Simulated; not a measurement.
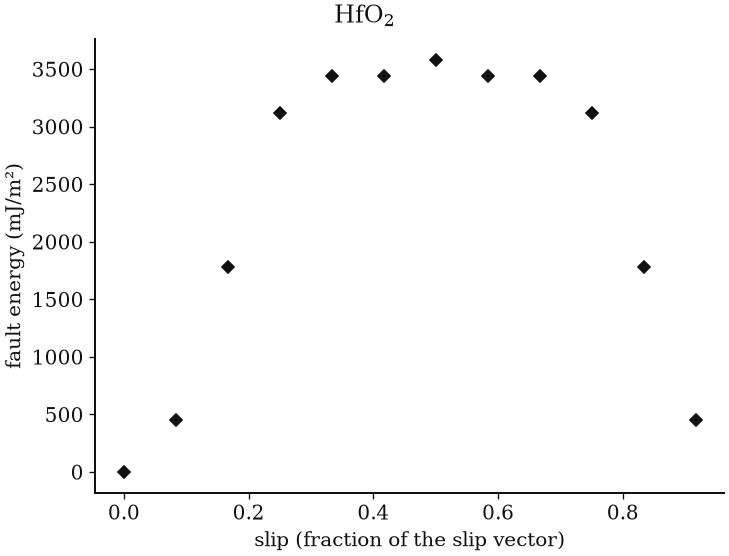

Figure. Fault energy against slip for HfO₂, space group Fm-3m (No. 225).

The points at slip 0.5833, 0.6667, 0.75, 0.8333 and 0.9167 follow from computed ones by symmetry.

The highest fault energy among the points, a lower bound to the barrier to rigid slip along this vector, is 3580 mJ/m² at slip 0.5; a local minimum of 3440 mJ/m² at slip 0.417 lies on this line, which needn't make it a metastable fault. The spacing at cut is 1.27 Å.

Computed with an electronic-structure code: rigid slide of a crystal across a plane by tilting cell vector c, one fault a cell, unrelaxed, by plane-wave density functional theory with PAW datasets, free energies less that of the undisturbed cell; scalar-relativistic. Level: PBE, no spin polarisation.

wave cutoff 420 eV; k mesh 6×6×3; occupations Gaussian; smearing width 0.05 eV; k shift (0, 0, 0) (mesh steps); start relaxed; height of the cut 0 (fraction of cell vector c); slip vector (1, -1) (multiples of cell vectors a and b).

Structure:
```xyz
12
Lattice="-2.5488 -2.5488 0.0000 2.5488 -2.5488 0.0000 0.0000 0.0000 10.1952" Properties=species:S:1:pos:R:3 pbc="T T T"
Hf    0.0000   -2.5488    1.9116
Hf    0.0000    0.0000    4.4604
Hf    0.0000   -2.5488    7.0092
Hf    0.0000    0.0000    9.5580
O    -1.2744   -1.2744    0.6372
O     1.2744   -1.2744    3.1860
O    -1.2744   -1.2744    5.7348
O     1.2744   -1.2744    8.2836
O    -1.2744   -1.2744    3.1860
O     1.2744   -1.2744    5.7348
O    -1.2744   -1.2744    8.2836
O     1.2744   -1.2744    0.6372
```

Caveats: gap closes along the scan on a mesh chosen for the insulator; odd k mesh can miss points on the zone edge.

Time and hardware: 7 of the runs behind this (PBE single point; inputs of 12 atoms) took 7.7 to 18 s of wall time each (median 17 s), on 2 threads of Intel Xeon Platinum 8375C (Ice Lake). Launch command: `dft run input.yaml --threads 2 --pin off --max-ram 5120MiB --backend cpu --events-out ev --progress --plain --runs-dir out`. The hosts were shared with other jobs. The program was a development build.
